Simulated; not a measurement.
# Zn15Se16 (charge −1): geometry relaxation (part 2 of 2)

Continued. System: Zn15Se16 (defect cell, 31 atoms in the cell, total charge −1). Method: DFT, PBE, plane waves, PAW, spin-polarised; cutoff 420 eV, 1×1×1 k-mesh, Gaussian smearing of 0.01 eV, collinear spins. The structure derives from a Materials Project entry. It belongs to a series of runs on one base structure; here: Zn vacancy (site a), charge -1, atoms relaxed at the host's cell, started again with a moment of 3 μB. The settings are looser than a standard set-up, so the numbers are not reference values.

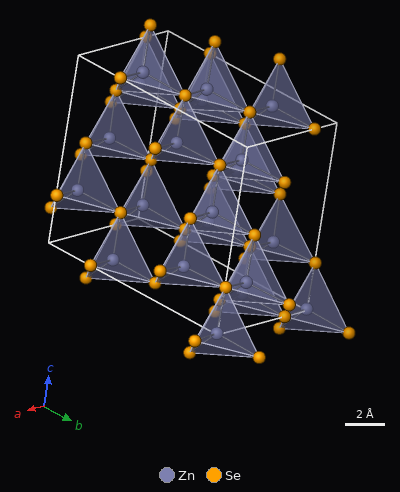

**Figure 1.** The geometry at step 2 of the log (polyhedral view of the cell of the calculation, seen slightly off an axis; polyhedra are completed across the faces of the cell).

## Output, continued
```
  k-point 0 ↑: bands = ["-40.7919", "-40.7902", "-40.7886", "-40.7863", "-40.7858", "-40.7837", "-40.7832", "-40.7818", "-40.7806", "-40.7802", ... 54 levels left out ..., "-40.3902", "-40.3883", "-40.3637", "-40.3573", "-40.3571", "-40.3568", "-40.3551", "-40.3492", "-40.3470", "-40.3469", "-40.3444", "-40.3387", "-40.3324", "-40.3089", "-40.3017", "-40.2881", "-6.9674", "-6.3349", "-6.3303", "-6.3272", "-6.3242", "-6.3206", "-6.3174", "-6.3145", "-6.3123", "-6.1748", "-6.1739", "-6.1714", "-5.9229",
      "-5.8352", "-5.8296", "-5.8054", "-0.4743", "-0.4713", "-0.4632", "-0.4214", "-0.4209", "-0.4201", "-0.4185", "-0.4169", "-0.4132", "-0.4090", "-0.4019", "-0.3961", "-0.3747", "-0.3734", "-0.3709", "-0.3681", "-0.3658", "-0.3635", "-0.3549", "-0.3540", "-0.3515", "-0.3503", "-0.3495", "-0.3487", "-0.3463", "-0.3376", "-0.3296", "-0.3106", "-0.3102", "-0.3087", "-0.2369", "-0.2358", "-0.2341", "-0.2328", "-0.2325", "-0.2293", "-0.2272",
      "-0.2270", "-0.2245", "-0.2198", "-0.2142", "-0.2131", "-0.2071", "-0.2060", "-0.2035", "-0.1966", "-0.1734", "-0.1682", "-0.1462", "-0.1445", "-0.1420", "-0.1418", "-0.1397", "-0.1378", "-0.1345", "-0.1330", "-0.1308", "-0.1298", "-0.1278", "-0.1180", "-0.1124", "-0.1116", "-0.0952", "-0.0884", "-0.0832", "-0.0775", "-0.0761", "-0.0759", "-0.0727", "-0.0710", "-0.0699", "-0.0337", "0.0116", "0.0133", "0.0175", "1.4093", "1.4122",
      "1.4753", "1.9253", "1.9399", "1.9580", "1.9633", "1.9653", "2.0078", "2.0150", "2.0211", "2.0540", "2.0588", "2.0600", "3.2812", "3.5994", "3.6013", "3.6054", "3.6145", "3.6162", "3.6235", "3.6255", "3.6364", "3.7157", "3.7166", "3.7187", "3.9651", "3.9746", "3.9788", "4.2090", "4.2279", "4.2339", "4.3162", "5.0946", "5.0971", "5.0980", "5.1503", "5.1633", "5.1731", "5.2638", "5.2729", "5.2762",
      "5.5025", "5.5099", "5.5213", "6.1094", "6.1209", "6.1407", "7.3471", "9.1358", "9.1421", "9.1474", "9.4334", "9.4383", "9.5350", "10.0087", "10.0108", "10.0122", "10.0194", "10.0219", "10.0545", "10.0566", "10.0580", "10.1805", "10.2018", "10.2094", "11.5269", "11.9018", "11.9193", "11.9237", "12.2088", "12.2104", "12.2273", "12.2994", "12.3115", "12.3131", "12.3212", "12.3252", "12.5176", "12.5556", "12.5601", "12.7209",
      "12.7218", "12.7252", "12.7281", "12.7310", "12.7430", "12.7511", "12.7701", "12.8880", "12.9465", "12.9494", "12.9584"]
  k-point 0 ↓: bands = ["-40.7834", "-40.7824", "-40.7804", "-40.7784", "-40.7781", "-40.7775", "-40.7764", "-40.7755", "-40.7743", "-40.7732", ... 54 levels left out ..., "-40.3798", "-40.3786", "-40.3467", "-40.3464", "-40.3456", "-40.3418", "-40.3394", "-40.3337", "-40.3326", "-40.3303", "-40.3290", "-40.3207", "-40.3162", "-40.2962", "-40.2913", "-40.2761", "-6.9321", "-6.3003", "-6.2988", "-6.2922", "-6.2911", "-6.2895", "-6.2832", "-6.2822", "-6.2813", "-6.1353", "-6.1346", "-6.1318", "-5.8391",
      "-5.7493", "-5.7463", "-5.7325", "-0.4629", "-0.4615", "-0.4581", "-0.4153", "-0.4141", "-0.4129", "-0.4123", "-0.4121", "-0.4038", "-0.4010", "-0.3973", "-0.3887", "-0.3688", "-0.3656", "-0.3610", "-0.3607", "-0.3568", "-0.3556", "-0.3476", "-0.3439", "-0.3433", "-0.3425", "-0.3417", "-0.3398", "-0.3375", "-0.3269", "-0.3196", "-0.3032", "-0.3003", "-0.2991", "-0.2292", "-0.2266", "-0.2262", "-0.2256", "-0.2238", "-0.2231", "-0.2220",
      "-0.2209", "-0.2150", "-0.2119", "-0.2081", "-0.2080", "-0.2037", "-0.1978", "-0.1959", "-0.1893", "-0.1696", "-0.1647", "-0.1423", "-0.1406", "-0.1383", "-0.1377", "-0.1358", "-0.1338", "-0.1273", "-0.1272", "-0.1264", "-0.1255", "-0.1242", "-0.1142", "-0.1076", "-0.1066", "-0.0922", "-0.0850", "-0.0798", "-0.0708", "-0.0700", "-0.0687", "-0.0670", "-0.0664", "-0.0653", "-0.0222", "0.0224", "0.0229", "0.0239", "1.4251", "1.4338",
      "1.4886", "1.9443", "1.9537", "1.9815", "1.9905", "1.9925", "2.0297", "2.0347", "2.0387", "2.0765", "2.0804", "2.0816", "3.3248", "3.6283", "3.6292", "3.6305", "3.6340", "3.6363", "3.6544", "3.6554", "3.6608", "3.7433", "3.7486", "3.7498", "4.0048", "4.0054", "4.0077", "4.2659", "4.2698", "4.2703", "4.4035", "5.1234", "5.1291", "5.1321", "5.1734", "5.2123", "5.2143", "5.3017", "5.3072", "5.3168",
      "5.5691", "5.5714", "5.5860", "6.1817", "6.1966", "6.1996", "7.3627", "9.1397", "9.1517", "9.1570", "9.4477", "9.4531", "9.5475", "10.0216", "10.0229", "10.0249", "10.0306", "10.0354", "10.0713", "10.0744", "10.0760", "10.2020", "10.2219", "10.2283", "11.5440", "11.9138", "11.9282", "11.9314", "12.2256", "12.2270", "12.2454", "12.3166", "12.3291", "12.3310", "12.3387", "12.3428", "12.5383", "12.5740", "12.5779", "12.7330",
      "12.7342", "12.7365", "12.7388", "12.7458", "12.7652", "12.7764", "12.7887", "12.9063", "12.9635", "12.9650", "12.9763"]
--- Relaxed structure (2 steps of the walk, 2 accepted, 0 SCFs on fresh bases) ---
  F+E_penalty+E_count = -137302.69085762 eV   max|allowed force component| = 2.246e-2 eV/Å
  atoms:
    - { symbol: Zn, position: [0.011392492800000036, 0.5046661123, 0.5011785355] }
    - { symbol: Zn, position: [0.5028472134, 0.24798714390000004, 0.2583020953] }
    - { symbol: Zn, position: [0.7502566769, 0.7492473651, 0.4996186334] }
    - { symbol: Zn, position: [0.2499400539, 0.5007514973, 0.2601762641] }
    - { symbol: Zn, position: [0.5034837828, 0.008659149599999982, 0.4979672802999999] }
    - { symbol: Zn, position: [-0.0026859031000000533, 0.7552644326000001, 0.24502261980000006] }
    - { symbol: Zn, position: [0.7497435662, 0.24894557850000004, -0.0005768735000000191] }
    - { symbol: Zn, position: [0.4899725547, 0.4906791412, -0.0058549664] }
    - { symbol: Zn, position: [0.7577975877, -0.00132762519999996, 0.24859597490000002] }
    - { symbol: Zn, position: [0.010295021500000001, 0.25114951369999994, 0.7541830884] }
    - { symbol: Zn, position: [0.2499458024, 0.7492446428000001, -0.0001443335000000101] }
    - { symbol: Zn, position: [-0.0031528062, -0.005018877, 0.0051774553] }
    - { symbol: Zn, position: [0.7417428619000002, 0.490061269, 0.7403154588] }
    - { symbol: Zn, position: [0.48891584070000005, 0.7430272560000001, 0.7400364182] }
    - { symbol: Zn, position: [0.2503487281, 0.008411696300000021, 0.7506882494000001] }
    - { symbol: Se, position: [0.2500935442, 0.2501088331, 0.7406677070999999] }
    - { symbol: Se, position: [-0.0003280071000000412, 0.4987764439, 0.7488785596] }
    - { symbol: Se, position: [0.4892417719999999, 0.24801061799999993, 0.4983798063] }
    - { symbol: Se, position: [0.7467802173, 0.7467047178, 0.7479766826] }
    - { symbol: Se, position: [0.24987558180000002, 0.4881522228, 0.5010809141000001] }
    - { symbol: Se, position: [0.4992126295000001, 0.0003617248999999989, 0.7479646546] }
    - { symbol: Se, position: [0.0010014537999999684, 0.7515965263000001, 0.4988992011] }
    - { symbol: Se, position: [0.7528855215999999, 0.25014735649999986, 0.25127599899999997] }
    - { symbol: Se, position: [0.49898797940000006, 0.4978290284, 0.2512930728] }
    - { symbol: Se, position: [0.7532554925, 0.0008130930999999397, 0.5003353370000001] }
    - { symbol: Se, position: [0.0009247382999999776, 0.2488034649, 0.00200029409999998] }
    - { symbol: Se, position: [0.25019524430000006, 0.7495443151999999, 0.2502402325] }
    - { symbol: Se, position: [0.009787319299999986, 0.008214957999999994, 0.2585339641] }
    - { symbol: Se, position: [0.7470377319000001, 0.4976588562, -0.002702996200000002] }
    - { symbol: Se, position: [0.5002066617, 0.7488906053, -0.0008428515999999997] }
    - { symbol: Se, position: [0.2499556745, -0.00029996909999999155, 0.0001255433000000028] }
--- Löwdin populations: 31 sites ---
  site symbol       q [e]    m [muB]
     0     Zn     10.7721     0.0011
     1     Zn     10.7707     0.0012
     2     Zn     10.7661     0.0006
     3     Zn     10.7715     0.0011
     4     Zn     10.7714     0.0011
     5     Zn     10.7709     0.0011
     6     Zn     10.7663     0.0008
     7     Zn     10.7710     0.0012
     8     Zn     10.7694     0.0012
     9     Zn     10.7707     0.0012
    10     Zn     10.7674     0.0010
    11     Zn     10.7709     0.0012
    12     Zn     10.7700     0.0012
    13     Zn     10.7718     0.0012
    14     Zn     10.7699     0.0011
    15     Se     16.9547     0.1278
    16     Se     17.0511     0.0466
    17     Se     16.9553     0.1234
    18     Se     17.0523     0.0429
    19     Se     16.9619     0.1013
    20     Se     17.0550     0.0370
    21     Se     17.0557     0.0351
    22     Se     17.0525     0.0427
    23     Se     17.0527     0.0420
    24     Se     17.0535     0.0398
    25     Se     17.0522     0.0432
    26     Se     17.0537     0.0406
    27     Se     16.9532     0.1312
    28     Se     17.0521     0.0431
    29     Se     17.0503     0.0484
    30     Se     17.0509     0.0466
  spilling = 0.006848 (of n_electrons = 437.000000)
```

## File populations.tsv
```
# site	symbol	l	j	q_up	q_dn
# orbitals = lowdin
# n_electrons = 437.000000
# spilling = 0.006848
0	Zn	0_4S	-	0.394382	0.396494
0	Zn	2_3D	-	4.992243	4.989003
1	Zn	0_4S	-	0.393646	0.396151
1	Zn	2_3D	-	4.992305	4.988612
2	Zn	0_4S	-	0.391088	0.392670
2	Zn	2_3D	-	4.992292	4.990064
3	Zn	0_4S	-	0.394039	0.396328
3	Zn	2_3D	-	4.992287	4.988893
4	Zn	0_4S	-	0.393979	0.396269
4	Zn	2_3D	-	4.992273	4.988925
5	Zn	0_4S	-	0.393669	0.396111
5	Zn	2_3D	-	4.992299	4.988789
6	Zn	0_4S	-	0.391203	0.392906
6	Zn	2_3D	-	4.992314	4.989842
7	Zn	0_4S	-	0.393763	0.396292
7	Zn	2_3D	-	4.992333	4.988597
8	Zn	0_4S	-	0.392988	0.395646
8	Zn	2_3D	-	4.992315	4.988459
9	Zn	0_4S	-	0.393629	0.396162
9	Zn	2_3D	-	4.992319	4.988620
10	Zn	0_4S	-	0.391845	0.393874
10	Zn	2_3D	-	4.992393	4.989322
11	Zn	0_4S	-	0.393726	0.396287
11	Zn	2_3D	-	4.992339	4.988581
12	Zn	0_4S	-	0.393296	0.395906
12	Zn	2_3D	-	4.992319	4.988520
13	Zn	0_4S	-	0.394215	0.396428
13	Zn	2_3D	-	4.992257	4.988888
14	Zn	0_4S	-	0.393191	0.395659
14	Zn	2_3D	-	4.992292	4.988737
15	Se	0_4S	-	0.952783	0.951861
15	Se	1_4P	-	2.588503	2.461666
15	Se	2_3D	-	4.999947	4.999950
16	Se	0_4S	-	0.945497	0.945483
16	Se	1_4P	-	2.603415	2.556832
16	Se	2_3D	-	4.999952	4.999954
17	Se	0_4S	-	0.952772	0.951890
17	Se	1_4P	-	2.586641	2.464121
17	Se	2_3D	-	4.999947	4.999950
18	Se	0_4S	-	0.945204	0.945218
18	Se	1_4P	-	2.602440	2.559536
18	Se	2_3D	-	4.999952	4.999953
19	Se	0_4S	-	0.952767	0.952107
19	Se	1_4P	-	2.578897	2.478205
19	Se	2_3D	-	4.999946	4.999949
20	Se	0_4S	-	0.944930	0.944957
20	Se	1_4P	-	2.601129	2.564111
20	Se	2_3D	-	4.999952	4.999953
21	Se	0_4S	-	0.944827	0.944865
21	Se	1_4P	-	2.600647	2.565495
21	Se	2_3D	-	4.999952	4.999953
22	Se	0_4S	-	0.945179	0.945188
22	Se	1_4P	-	2.602455	2.559761
22	Se	2_3D	-	4.999952	4.999953
23	Se	0_4S	-	0.945180	0.945196
23	Se	1_4P	-	2.602218	2.560221
23	Se	2_3D	-	4.999952	4.999953
24	Se	0_4S	-	0.944999	0.945029
24	Se	1_4P	-	2.601708	2.561905
24	Se	2_3D	-	4.999952	4.999953
25	Se	0_4S	-	0.945236	0.945247
25	Se	1_4P	-	2.602492	2.559322
25	Se	2_3D	-	4.999952	4.999953
26	Se	0_4S	-	0.945220	0.945226
26	Se	1_4P	-	2.601993	2.561372
26	Se	2_3D	-	4.999952	4.999953
27	Se	0_4S	-	0.952798	0.951843
27	Se	1_4P	-	2.589450	2.459226
27	Se	2_3D	-	4.999947	4.999951
28	Se	0_4S	-	0.945177	0.945193
28	Se	1_4P	-	2.602487	2.559335
28	Se	2_3D	-	4.999952	4.999953
29	Se	0_4S	-	0.945562	0.945543
29	Se	1_4P	-	2.603820	2.555477
29	Se	2_3D	-	4.999952	4.999954
30	Se	0_4S	-	0.945435	0.945427
30	Se	1_4P	-	2.603381	2.556760
30	Se	2_3D	-	4.999952	4.999954
```

## Trajectory as extended XYZ (Å, eV, eV/Å), 2 frames, from step=1 to step=2
```
31
Lattice="-5.7318 5.7318 -5.7318 5.7318 5.7318 5.7318 5.7318 -5.7318 -5.7318" Properties=species:S:1:pos:R:3:forces:R:3 step=1 energy=-137302.69086
Zn    5.7000    0.0853   -0.0453    0.0009  -0.0007   0.0098
Zn    0.0197    2.8231   -2.9413   -0.0024   0.0064  -0.0013
Zn    2.8579    5.7311   -2.8695    0.0013   0.0015   0.0004
Zn    2.9289    2.8115   -0.0537    0.0094   0.0017   0.0063
Zn    0.0180    0.0813   -5.6904   -0.0028  -0.0034  -0.0166
Zn    5.7488    2.9092    2.9400   -0.0031  -0.0124  -0.0035
Zn   -2.8738    5.7276   -2.8671    0.0017  -0.0008  -0.0022
Zn   -0.0295    5.6544    0.0376    0.0049  -0.0079  -0.0060
Zn   -2.9262    2.9110   -5.7760   -0.0180   0.0007  -0.0004
Zn    5.7033   -2.8243   -2.9423    0.0018  -0.0042   0.0011
Zn    2.8610    5.7279    2.8627   -0.0071   0.0017   0.0012
Zn    0.0190   -0.0765   -0.0404   -0.0037  -0.0083   0.0092
Zn    2.8007    2.8171   -5.6859   -0.0130  -0.0026  -0.0032
Zn    5.6982    2.8195   -2.7852    0.0034   0.0059  -0.0038
Zn    2.9160   -2.8196   -5.6895    0.0225  -0.0038  -0.0034
Se    4.2454   -1.3783   -4.2452   -0.0024   0.0009  -0.0011
Se    7.1531   -1.4354   -1.4316   -0.0024  -0.0002  -0.0045
Se    1.4739    1.3692   -4.2393    0.0097   0.0023  -0.0046
Se    4.2868    4.2731   -4.2877    0.0125   0.0047   0.0008
Se    4.2378    1.3581   -1.5063   -0.0145   0.0071   0.0081
Se    1.4279   -1.4237   -7.1464   -0.0119   0.0061   0.0019
Se    7.1618    1.4541    1.4427   -0.0074  -0.0001   0.0054
Se   -1.4413    4.3089   -4.3218    0.0104   0.0064   0.0038
Se    1.4337    4.2732   -1.4470   -0.0074   0.0013   0.0026
Se   -1.4450    1.4543   -7.1806    0.0101  -0.0052  -0.0005
Se    1.4322    1.4199    1.4093   -0.0052   0.0014  -0.0025
Se    4.2965    4.2960    1.4278    0.0051  -0.0077  -0.0054
Se    1.4728   -1.3787   -1.4909    0.0011   0.0027   0.0017
Se   -1.4449    7.1498   -1.4139    0.0105   0.0056  -0.0025
Se    1.4206    7.1644    1.4302   -0.0011  -0.0047   0.0001
Se   -1.4337    1.4302   -1.4351   -0.0027   0.0056   0.0090
31
Lattice="-5.7318 5.7318 -5.7318 5.7318 5.7318 5.7318 5.7318 -5.7318 -5.7318" Properties=species:S:1:pos:R:3:forces:R:3 step=2 energy=-137302.69086
Zn    5.7000    0.0853   -0.0453    0.0009  -0.0006   0.0098
Zn    0.0197    2.8231   -2.9413   -0.0024   0.0064  -0.0012
Zn    2.8579    5.7311   -2.8695    0.0013   0.0015   0.0004
Zn    2.9289    2.8115   -0.0537    0.0094   0.0017   0.0063
Zn    0.0180    0.0813   -5.6904   -0.0027  -0.0033  -0.0165
Zn    5.7488    2.9092    2.9400   -0.0031  -0.0124  -0.0036
Zn   -2.8738    5.7276   -2.8671    0.0017  -0.0008  -0.0022
Zn   -0.0295    5.6544    0.0376    0.0048  -0.0080  -0.0060
Zn   -2.9262    2.9110   -5.7760   -0.0180   0.0008  -0.0004
Zn    5.7033   -2.8243   -2.9423    0.0018  -0.0042   0.0012
Zn    2.8610    5.7279    2.8627   -0.0072   0.0017   0.0012
Zn    0.0190   -0.0765   -0.0404   -0.0036  -0.0085   0.0092
Zn    2.8007    2.8171   -5.6859   -0.0130  -0.0027  -0.0032
Zn    5.6982    2.8195   -2.7852    0.0034   0.0059  -0.0039
Zn    2.9160   -2.8196   -5.6895    0.0225  -0.0037  -0.0034
Se    4.2454   -1.3783   -4.2452   -0.0024   0.0009  -0.0012
Se    7.1531   -1.4354   -1.4316   -0.0024  -0.0002  -0.0045
Se    1.4739    1.3692   -4.2393    0.0097   0.0023  -0.0047
Se    4.2868    4.2731   -4.2877    0.0125   0.0047   0.0008
Se    4.2378    1.3581   -1.5063   -0.0145   0.0071   0.0081
Se    1.4279   -1.4237   -7.1464   -0.0119   0.0061   0.0019
Se    7.1618    1.4541    1.4427   -0.0074  -0.0001   0.0055
Se   -1.4413    4.3089   -4.3218    0.0104   0.0063   0.0038
Se    1.4337    4.2732   -1.4470   -0.0074   0.0013   0.0026
Se   -1.4450    1.4543   -7.1806    0.0101  -0.0051  -0.0005
Se    1.4322    1.4199    1.4093   -0.0052   0.0015  -0.0025
Se    4.2965    4.2960    1.4278    0.0051  -0.0077  -0.0053
Se    1.4728   -1.3787   -1.4909    0.0011   0.0026   0.0018
Se   -1.4449    7.1498   -1.4139    0.0105   0.0057  -0.0025
Se    1.4206    7.1644    1.4302   -0.0011  -0.0046   0.0002
Se   -1.4337    1.4302   -1.4351   -0.0028   0.0056   0.0090
```

## Summary

- outcome: converged
- electrons treated: 437
- free energy: −137302.6909 eV
- Fermi energy: 6.198 eV
- gap on the k-point mesh: 0.003 eV
- net moment of the cell: 1.00 μB
- integrated absolute moment: 1.08 μB
- final volume: 753.22 Å³
- largest force (length of the vector) at the end: 0.023 eV/Å
- wall time: 2.7 min (CPU time 4.7 min)
- peak memory: 1.5 GiB

## Remarks

Settings noted for this run: Zn vacancy (site a), charge -1, atoms relaxed at the host's cell, started again with a moment of 3 muB. These settings are looser than, or depart from, a standard set-up, so the numbers are not reference values for this system. The k-point mesh is coarse (a preliminary or cheap run), so energies and forces are approximate.

Hardware used: 4 threads of AMD EPYC (Zen 3). The machine was shared, and the program was a development build.
